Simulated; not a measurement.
**Run report: KTa8, single-point calculation**

KTa8 (slab, 9 atoms in the cell), computed with DFT PBEsol, scalar-relativistic, plane waves, PAW, no spin polarisation.

The structure derives from an entry of the Crystallography Open Database. It belongs to a series of runs on one base structure; here: K lifted by +1.20 A from its best place. Figures and captions count atoms from 1; the log counts them from 0 in places.

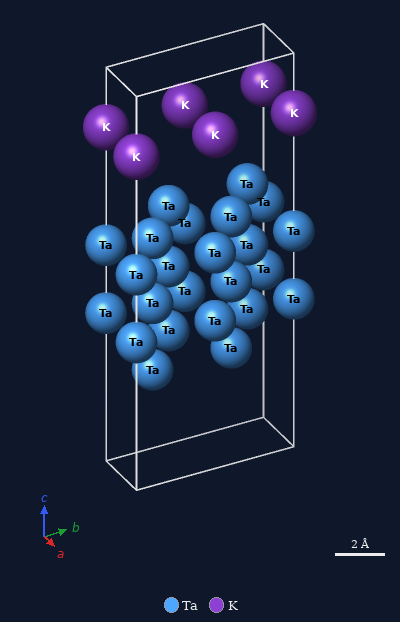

**Figure 1.** The structure (spheres-only view of the 1 × 2 repeat of the cell, with the vacuum cut short, seen slightly off an axis). An atom can appear more than once, as a periodic image.

**Summary**

```tsv
quantity	value
outcome	converged
electrons treated	113
free energy	−79961.0336 eV
work function, top face	2.44 eV
work function, bottom face	3.44 eV
Fermi energy	4.310 eV
gap on the k-point mesh	none (metallic)
work function (upper face)	2.44 eV
largest force (length of the vector)	1.951 eV/Å
hardware	2 threads of Arm Neoverse V2, 24 GiB of memory available, shared host
wall time	15 s (CPU time 29 s)
peak memory	0.76 GiB
```

**Remarks**

The program warns: the exchange-correlation potential is rough where the density is thin. Spin–orbit coupling is left out, which matters for Ta.

**Input file**
```yaml
crystal:
  lattice:
    - [4.6393552032, 0.0, 0.0]
    - [-2.3196776016, 4.0177994631, 0.0]
    - [0.0, 0.0, 25.6290309069]
  atoms:
    - { symbol: Ta, position: [0.6666666667, 0.3333333333, 0.3316551465] }
    - { symbol: Ta, position: [0.3333333333, 0.6666666667, 0.3686056039] }
    - { symbol: Ta, position: [0.0, 0.0, 0.4055560613] }
    - { symbol: Ta, position: [0.6666666667, 0.3333333333, 0.4425065188] }
    - { symbol: Ta, position: [0.3333333333, 0.6666666667, 0.4754434917] }
    - { symbol: Ta, position: [0.0, 0.0, 0.5189106425] }
    - { symbol: Ta, position: [0.6666666667, 0.3333333333, 0.5509034493] }
    - { symbol: Ta, position: [0.3333333333, 0.6666666667, 0.5769220716] }
    - { symbol: K, position: [1.0, 1.0, 0.7158980854] }
basis:
  ecutwfc: 420
kpoints:
  mp_grid: { grid: [6, 6, 1] }
hamiltonian:
  xc: pbesol
scf:
  occupations: { method: gaussian, width: 0.1 }
output:
  forces: true
  stress: true
  eigenvalues: true
  write_density: true
  write_potential: true
  elf: true
  volumetric_format: npy
efield:
  axis: 3
  dipole_correction: true
  ramp_width: 0.04
```

Launch command:
```bash
dft run input.yaml --threads 2 --pin off --max-ram 5120MiB --backend cpu --events-out ev --progress --plain --runs-dir out
```

**The program's output**
```
Engine: dft, aarch64-unknown-linux-gnu
Pseudopotentials: kind: paw
Pseudopotential: Ta, paw, valence charge 13, recommended cutoff 420 eV (normal), Ta.paw
Pseudopotential: K, paw, valence charge 9, recommended cutoff 420 eV (normal), K.paw
Functional definition: PBEsol
  exchange = pbesol_x
  correlation = pbesol_c
Crystal: 9 atoms, lattice volume = 477.725 Å³
Basis set: ecut = 420 eV, 9403 PW (Γ), exchange–correlation on 64×64×360 points (8 copies of the dense FFT grid, shifted against one another)
Bands: 68, of which v1, the nominal top of the filled ones, is band 57 counted from 1 (56 counted from 0)
Symmetry: 6 space group operations
Space group: P3m1 (ITA 156), of the structure as read, at distance tolerance 7.8e-5 Å
k-points: 7 of 36 (time reversal used)
Non-local potential: Ta, projectors of the file, l = 0: 3, l = 1: 2, l = 2: 2, l = 3: 1
Non-local potential: K, projectors of the file, l = 0: 3, l = 1: 2, l = 2: 2
PAW form: soft (Blöchl's): semilocal exchange-correlation on the pseudo side does not see the compensation charge
PAW frozen core: Ta, regenerated for the run's functional, and the local potential with it (the file was generated under x = pbe(κ = 0.804, μ = 0.2195149727645171), c = pbe(β = 0.06672455060314922))
PAW frozen core: K, regenerated for the run's functional, and the local potential with it (the file was generated under x = pbe(κ = 0.804, μ = 0.2195149727645171), c = pbe(β = 0.06672455060314922))
PAW one-centre angular grid: Ta, 590 points (default); XC on 64 Gauss nodes
PAW one-centre angular grid: K, 110 points (default); XC on 64 Gauss nodes
Initial density: superposition of atomic densities (neutral atoms: chi_scale 0, normalization atom), corrected by the library's trained network
Initial wavefunctions: pseudopotential atomic-orbital guess
Functional: x = pbesol(κ = 0.804, μ = 0.12345679012345678), c = pbesol(β = 0.046)
SCF iter   1: F=—  HF=-79961.224014 eV  |F-HF|=—  |Δ(HF+E_count)|=         —  Δρ=6.86e-3  dr2=3.32e0  ethr=1.77e-3  p=0.068 e·Å  D=2.56e-2 V/Å  ΔV_dip=-0.66 eV  dr2_dipole=2.01e0  V_vac-E_F(+/−)=3.32/3.98 eV  ⟨swp⟩=11.9  Hψ=2390  notcnv=0
efield: sawtooth ramp at fractional position 0.0038 (placed from the atoms, in the widest stretch of the axis that holds none; the zero of the levels goes with the place), width 0.0400; the density the first Hamiltonian is built on has a dipole p = 0.068 e·Å; the dipole correction subtracts the counter field D = 2.56e-2 V/Å, which shifts the + side's vacuum level by -0.66 eV against the − side's; the planar-averaged density in the ramp window peaks in size at 3.6e-5 e/Å³
preconditioner: auto → LDOS  [metal: Δε(μ)=0.025 eV  Ē_g=5.076 eV  σ=0.100 eV  W_gap=0.14  n_scr=82 (ndim 8)  ℏωp=11.6 eV  f_vac=0.498  D(μ)=10.43/eV (n_scr^D=82)  β→1.0]
SCF iter   2: F=—  HF=-79961.090464 eV  |F-HF|=—  |Δ(HF+E_count)|=   1.34e-1  Δρ=3.86e-3  dr2=1.24e0  ethr=1.77e-3  p=0.183 e·Å  D=6.94e-2 V/Å  ΔV_dip=-1.78 eV  dr2_dipole=1.08e0  V_vac-E_F(+/−)=1.91/3.68 eV  ⟨swp⟩=3.4  Hψ=641  notcnv=0  defer=18
SCF iter   3: F=—  HF=-79961.036432 eV  |F-HF|=—  |Δ(HF+E_count)|=   5.40e-2  Δρ=8.61e-4  dr2=8.05e-2  ethr=1.10e-3  p=0.114 e·Å  D=4.30e-2 V/Å  ΔV_dip=-1.10 eV  dr2_dipole=4.19e-2  V_vac-E_F(+/−)=2.54/3.64 eV  ⟨swp⟩=3.3  Hψ=580  notcnv=0  defer=18
SCF iter   4: F=—  HF=-79961.033430 eV  |F-HF|=—  |Δ(HF+E_count)|=   3.00e-3  Δρ=3.87e-4  dr2=2.29e-3  ethr=7.12e-5  p=0.113 e·Å  D=4.29e-2 V/Å  ΔV_dip=-1.10 eV  dr2_dipole=1.11e-4  V_vac-E_F(+/−)=2.43/3.53 eV  ⟨swp⟩=1.4  Hψ=500  notcnv=0  defer=18
SCF iter   5: F=—  HF=-79961.033294 eV  |F-HF|=—  |Δ(HF+E_count)|=   1.36e-4  Δρ=1.08e-4  dr2=9.53e-4  ethr=2.03e-6  p=0.110 e·Å  D=4.15e-2 V/Å  ΔV_dip=-1.06 eV  dr2_dipole=9.57e-4  V_vac-E_F(+/−)=2.42/3.48 eV  ⟨swp⟩=2.4  Hψ=664  notcnv=0  defer=18
SCF iter   6: F=—  HF=-79961.033291 eV  |F-HF|=—  |Δ(HF+E_count)|=   2.22e-6  Δρ=5.72e-5  dr2=8.54e-5  ethr=8.43e-7  p=0.105 e·Å  D=3.99e-2 V/Å  ΔV_dip=-1.02 eV  dr2_dipole=5.98e-5  V_vac-E_F(+/−)=2.43/3.45 eV  ⟨swp⟩=1.3  Hψ=461  notcnv=0  defer=18
SCF iter   7: F=—  HF=-79961.033551 eV  |F-HF|=—  |Δ(HF+E_count)|=   2.60e-4  Δρ=1.26e-5  dr2=3.95e-6  ethr=7.56e-8  p=0.104 e·Å  D=3.93e-2 V/Å  ΔV_dip=-1.01 eV  dr2_dipole=3.75e-6  V_vac-E_F(+/−)=2.44/3.44 eV  ⟨swp⟩=2.1  Hψ=651  notcnv=0  defer=17
SCF iter   8: F=—  HF=-79961.033552 eV  |F-HF|=—  |Δ(HF+E_count)|=   4.63e-7  Δρ=5.37e-6  dr2=4.49e-7  ethr=3.49e-9  p=0.103 e·Å  D=3.90e-2 V/Å  ΔV_dip=-1.00 eV  dr2_dipole=4.03e-9  V_vac-E_F(+/−)=2.44/3.44 eV  ⟨swp⟩=2.7  Hψ=667  notcnv=0  defer=17
SCF iter   9: F=-79961.033552 eV  HF=-79961.033552 eV  |F-HF|=4.22e-8  |Δ(HF+E_count)|=   9.05e-9  Δρ=1.95e-6  dr2=6.53e-8  ethr=8.85e-11  p=0.103 e·Å  D=3.90e-2 V/Å  ΔV_dip=-1.00 eV  dr2_dipole=8.60e-9  V_vac-E_F(+/−)=2.44/3.44 eV  ⟨swp⟩=28.0  Hψ=4472  notcnv=0
SCF 1 converged in 9 iterations: F = -79961.033552 eV  dr2 = 6.53e-8
  greatest PAW one-centre occupation: 1.000 electrons in one spin orbital (limit 2), on the Ta atom at site 6 (counted from 0), in its partial waves of l = 0
WARN: The output density's exchange-correlation potential varies sharply where the density is thin. Do not read a vacuum level from v_tot or v_xc, or from such a field of the output density. On a cell that repeats whose density bears no net charge and no dipole along the vacuum's axis use v_es (v_loc + v_h of the components); under efield.dipole_correction with no amplitude use v_es + v_field, which holds any external_charges[].barrier, or the levels of the report's work_function block, which leave it out; under a non-zero efield.amplitude the vacuum is tilted and has no level; on a cell that repeats and bears such a dipole with no correction it is tilted too, and efield.dipole_correction with no amplitude gives each side of its ramp a level where efield: is served; in a cell that repeats whose density bears a net charge (total_charge, or a fill off its count) it is curved and has none; of a slab under crystal.periodic whose density bears no net charge use v_es, which has a level on each side, short of where the two are joined; of another it falls or rises all the way out and has none; of a slab beside external_charges read slab_vacuum_level instead, which it has where they leave it neutral. The grid or the basis barely resolves most such structure, and the values can differ between equally converged runs; as a rule a tighter scf.convergence.dr2_threshold does not remove it. Where the density itself ripples (under the LDA too) a higher basis.ecutwfc lessens it. The files hold the spikes' plane waves up to the density's cutoff. Files: v_tot_of_output_density and the like, and their columns of v_z.tsv (output.write_potential); v_xc_of_output_density and the like, and their columns of v_comp_z.tsv (output.write_potential_components). Measured: with its Gaussian average of σ = 0.25 Å subtracted twice, the exchange-correlation potential is over 0.1 eV at 2188 of the grid points where the equally averaged density (valence and model cores) is under 1e-3 e/Å³, and 0.636 eV at the most among them, at an averaged density of 1.7e-7 e/Å³. The input density's (outcome.potential() and, of a run that writes arrays, v_tot and v_xc) is over 0.1 eV, so measured, at 14 points of its own thin density, 0.170 eV at the most. See output.write_potential in the manual, Limitations
SCF converged after 9 iterations
Free energy (F): -79961.033552 eV
Harris-Foulkes:  -79961.033552 eV  (|F-HF|=4.22e-8)
Internal energy: -79960.976132 eV  (E = F + TS)
E sigma→0 (E₀):  -79961.004842 eV
Entropy (-TS):   -0.057419 eV (-6.380 meV/atom)
Fermi energy:    4.309627 eV
Dipole field:    D = 0.039048 V/Å  (p = 0.103089 e·Å, saw-weighted, corrected)
Work function:   Φ+ = 2.4409 eV   Φ− = 3.4418 eV
Levels:          The Fermi level and band energies are counted from a zero that moves with the ramp; work functions are not
--- Per-component energies (eV) ---
  E_band       = -2453.390931
  E_kinetic    = 3172.470522
  E_local      = -116202.991158  (includes V_loc(G=0)·N_el)
  E_nonlocal   = 158.626249
  E_hartree    = 56572.330457
  E_xc         = -1859.524651
  E_vxc        = -1781.345202  (∫ρ·V_xc dr)
  E_paw        = -66941.972963  (= ΣΔE_a)
  E_vpaw       = -949.826546  (= ΣTr[D̂ρ^β])
  E_aug_tail   = 0.001144  (compensation charges beyond the density's cutoff)
  E_efield     = 0.002013  (sawtooth field / dipole correction)
  E_vefield    = 5.034940  (∫n·V_field dr)
  E_ewald      = 45138.265198
  E_core_change = 1.817057  (= ΣΔE_core)
  E_smearing   = -0.057419  (= −TS)
  E_closure    = -0.000000  (closes the sum)
  Σ components = -79961.033552   (vs F -79961.033552, Δ=0.00e0)
--- Forces (eV/Å), atoms counted from 1 ---
  atom   1  Ta     0.00000000    -0.00000000     1.95110680
  atom   2  Ta     0.00000000     0.00000000    -0.04948572
  atom   3  Ta    -0.00000000     0.00000000    -1.22105542
  atom   4  Ta    -0.00000000    -0.00000000    -0.82782102
  atom   5  Ta    -0.00000000     0.00000000     0.00043518
  atom   6  Ta     0.00000000    -0.00000000     0.10804567
  atom   7  Ta    -0.00000000    -0.00000000     0.16474355
  atom   8  Ta     0.00000000     0.00000000     0.34863205
  atom   9  K     -0.00000000    -0.00000000    -0.47468594
  max |Σ_I F_I| component: 8.48e-5 eV/Å
--- Stress (GPa, compression-positive) ---
       -2.185172       0.000000      -0.000000
        0.000000      -2.185172      -0.000000
       -0.000000      -0.000000      -1.927955
  P = ⅓ Tr σ = -2.0994 GPa (-20.994 kbar)
--- Band table (eV; the first three rows and the last of 7) ---
  k-point 0: bands = ["-63.5648", "-63.1728", "-63.0522", "-63.0266", "-62.6958", "-62.6545", "-62.5973", "-62.5000", "-30.2612", "-30.0749", "-30.0470", "-30.0470", "-29.8757", "-29.8757", "-29.7717", "-29.7717", "-29.7519", "-29.7324", "-29.7324", "-29.5024", "-29.4272", "-29.4085", "-29.4085", "-29.3932", "-29.0647", "-29.0647", "-28.9322", "-28.9198", "-28.9198", "-28.7891", "-28.7573", "-28.7573", "-27.7256", "-11.2467", "-11.2467", "-11.2443", "-3.1623", "-1.4779", "0.6404", "0.6404", "0.6938", "1.8915", "1.8915", "2.2618", "2.5097", "2.5750", "2.6399", "2.6399", "2.9664", "2.9664", "3.0852", "3.3192", "3.3192", "3.6648", "3.6648", "4.0830", "4.0830", "4.1451", "4.3952", "4.6694", "4.6694", "5.0295", "5.7038", "6.3637", "6.6574", "6.6574", "6.7700", "6.7700"]
  k-point 1: bands = ["-63.5643", "-63.1703", "-63.0505", "-63.0259", "-62.6973", "-62.6572", "-62.5933", "-62.5055", "-30.2699", "-30.1021", "-30.0715", "-30.0498", "-29.9782", "-29.9258", "-29.7833", "-29.7692", "-29.7404", "-29.6540", "-29.6515", "-29.5043", "-29.4269", "-29.4038", "-29.3710", "-29.2928", "-29.0751", "-29.0548", "-28.9761", "-28.9204", "-28.9144", "-28.8210", "-28.7713", "-28.7552", "-27.7249", "-11.2613", "-11.2502", "-11.2423", "-2.7623", "-1.1850", "0.6444", "0.8397", "0.8670", "1.4259", "1.8846", "2.0375", "2.0474", "2.3455", "2.5675", "2.7290", "2.9936", "3.0337", "3.3065", "3.3134", "3.4475", "3.9090", "3.9241", "4.1292", "4.2034", "4.4183", "4.5589", "4.6992", "4.9439", "5.2364", "5.7883", "6.3844", "6.4609", "6.4788", "6.5588", "6.6147"]
  k-point 2: bands = ["-63.5635", "-63.1654", "-63.0470", "-63.0241", "-62.7004", "-62.6629", "-62.5831", "-62.5189", "-30.2905", "-30.1528", "-30.1262", "-30.0732", "-30.0424", "-29.8956", "-29.8302", "-29.7915", "-29.7144", "-29.6377", "-29.5631", "-29.4519", "-29.4023", "-29.3717", "-29.2988", "-29.1891", "-29.1119", "-29.0731", "-29.0331", "-28.9412", "-28.9241", "-28.8509", "-28.7583", "-28.7513", "-27.7233", "-11.2903", "-11.2571", "-11.2384", "-1.6809", "-0.4524", "0.6012", "0.6320", "1.1028", "1.3026", "1.4863", "1.5732", "2.3366", "2.4485", "2.5889", "2.6289", "2.9824", "3.0793", "3.1943", "3.2895", "3.6508", "3.8068", "4.1384", "4.2963", "4.4184", "4.4330", "4.7751", "4.8381", "5.1006", "5.4398", "5.7491", "5.9985", "6.1894", "6.2866", "6.6967", "6.7627"]
  k-point 6: bands = ["-63.5628", "-63.1620", "-63.0443", "-63.0224", "-62.7026", "-62.6673", "-62.5711", "-62.5335", "-30.3086", "-30.2001", "-30.1113", "-30.0166", "-30.0131", "-29.8583", "-29.8528", "-29.8469", "-29.7426", "-29.7163", "-29.6553", "-29.4406", "-29.3836", "-29.3141", "-29.2707", "-29.0822", "-29.0723", "-29.0470", "-29.0366", "-28.9974", "-28.9659", "-28.8236", "-28.7760", "-28.7358", "-27.7222", "-11.2874", "-11.2870", "-11.2354", "-0.0822", "-0.0017", "-0.0001", "0.5676", "1.0428", "1.1001", "1.4374", "1.5705", "2.0990", "2.5745", "3.0479", "3.1027", "3.1860", "3.2275", "3.3110", "3.5343", "3.8678", "4.0000", "4.1705", "4.2180", "4.2619", "4.2694", "4.3232", "4.5819", "5.0830", "5.2018", "5.6302", "5.7440", "5.9329", "5.9414", "6.1469", "6.3948"]
```

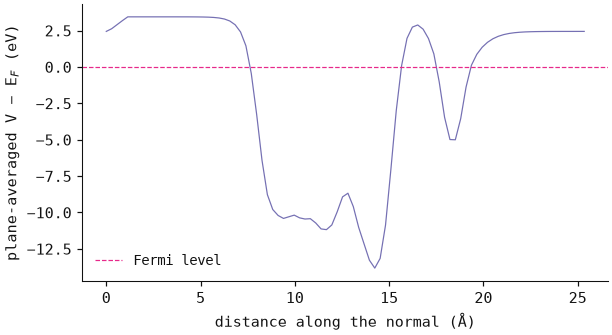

**Figure 2.** Plane average of the electrostatic potential energy of an electron across the cell, from the Fermi level. The vacuum level lies 2.44 eV above the Fermi level on the upper side and 3.44 eV on the lower.

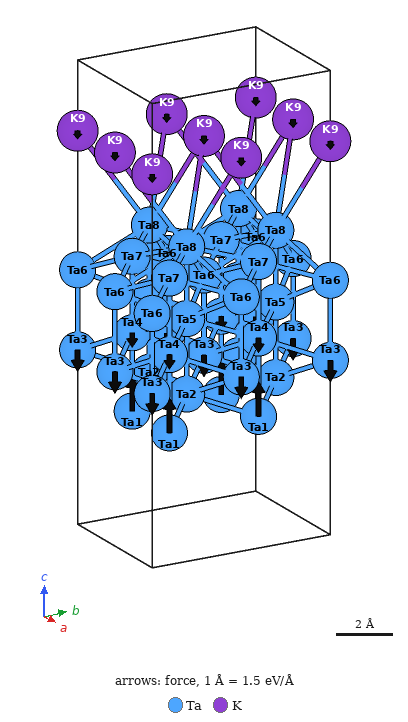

**Figure 3.** Forces on the atoms as black arrows (ball-and-stick view of the 2 × 2 repeat of the cell, with the vacuum cut short, seen slightly off an axis; atoms are numbered from 1 in the order of the input); the smallest are left out. The largest act on Ta1 (1.95 eV/Å); Ta3 (1.22 eV/Å); Ta4 (0.83 eV/Å). The geometry is not a stationary point of this energy.

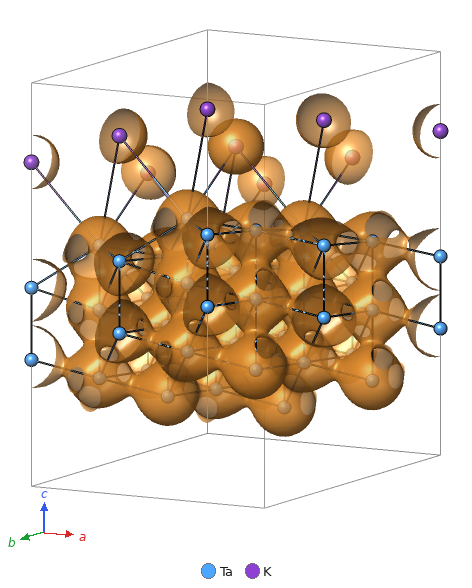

**Figure 4.** Isosurface of the valence charge density (pseudo) at 0.3 e/Å³ (orange), seen at an oblique angle. Sticks mark near contacts. At this value the density is joined into sheets; it holds about 85 % of the electrons treated as valence (semicore included). It is pinched off along the K–Ta (4.46 Å) contacts. On the grid the lowest density along these lines, outside the cores, is 0.5 e/Å³ (Ta–Ta, 2.60 Å), 0.02 e/Å³ (K–Ta, 4.46 Å), 0.38 e/Å³ (Ta–Ta, 2.74 Å) and 0.35 e/Å³ (Ta–Ta, 2.80 Å). The fields are those of the smooth PAW valence density.

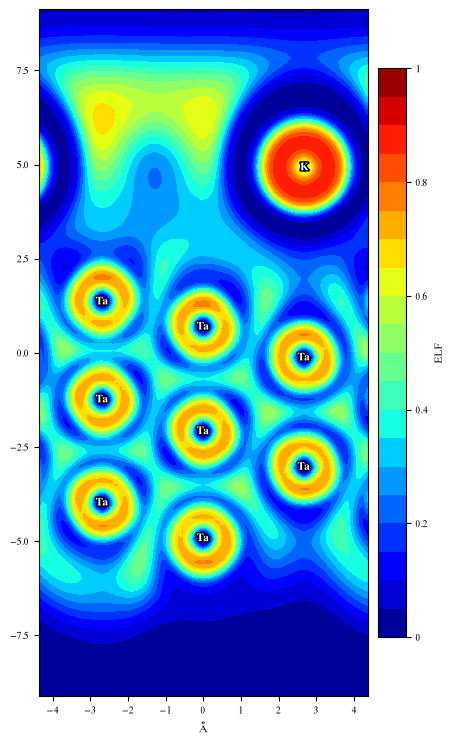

**Figure 5.** ELF on the (110) plane of the calculation cell, a cut from vacuum to vacuum. Ta–Ta (2.60 Å): the ELF is about 0.35 at the midpoint (no localised pair between them). Ta–Ta (2.74 Å): the ELF is about 0.30 at the midpoint; no shared electron pair. Ta–Ta (2.80 Å): the ELF is about 0.35 at the midpoint (no localised pair between them). Ta–Ta (2.91 Å): the ELF is about 0.30 at the midpoint; no localised pair between them. The strong features right at Ta and K lie inside the PAW spheres (semicore, d or f shells) and say nothing about bonding.
